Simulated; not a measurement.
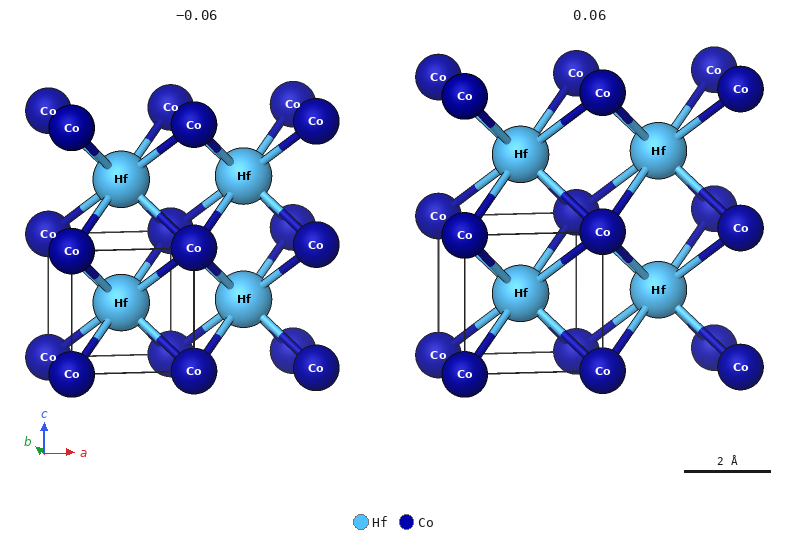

Crystalline HfCo (set up in Pm-3m), under equal strain along all axes (cell held, atoms fixed by symmetry), with energies (extrapolated to zero smearing) counted from the relaxed crystal, which is the row at zero. The picture shows the first and the last member. A ball-and-stick model of the cell of the calculation, repeated 2 × 1 × 2 with one cell outlined, seen slightly off an axis.

Computed with an electronic-structure code: DFT PBEsol, scalar-relativistic, plane waves, PAW. Settings: plane-wave cutoff 420 eV; k-point mesh 14 × 14 × 14; occupations gaussian; smearing width 0.1 eV; no spin polarisation.

```json
{"strain": "−0.06", "energy (meV/atom)": "326.32", "a (Å)": "2.923"}
{"strain": "−0.04", "energy (meV/atom)": "136.69", "a (Å)": "2.986"}
{"strain": "−0.02", "energy (meV/atom)": "32.19", "a (Å)": "3.048"}
{"strain": "0.0", "energy (meV/atom)": "0.00", "a (Å)": "3.110"}
{"strain": "0.02", "energy (meV/atom)": "?", "a (Å)": "?"}
{"strain": "0.04", "energy (meV/atom)": "107.90", "a (Å)": "3.234"}
{"strain": "0.06", "energy (meV/atom)": "229.04", "a (Å)": "3.297"}
```

Question: One row is withheld. What does the calculation give there?

Answer: A parabola through three neighbouring rows (0.0, 0.04, 0.06) gives, with Lagrange weights, (0.3333)(0.00) + (1.0000)(107.90) + (−0.3333)(229.04) = 31.56 meV/atom. The calculation gives 28.59 meV/atom (a = 3.172 Å). The estimate is 2.97 meV/atom too high. From the first member to the last: Hf–Hf 2.923 → 3.297 Å, Co–Hf 2.532 → 2.855 Å.

The whole series:

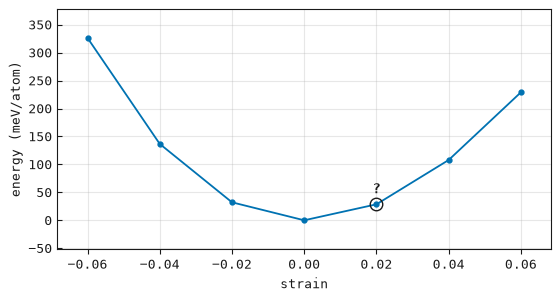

Cost: 7 of the runs behind this (PBEsol single point; inputs of 2 atoms) needed 3.7 to 7.2 s of wall time each (median 5.3 s), on one thread (processor not recorded). The program was a development build.
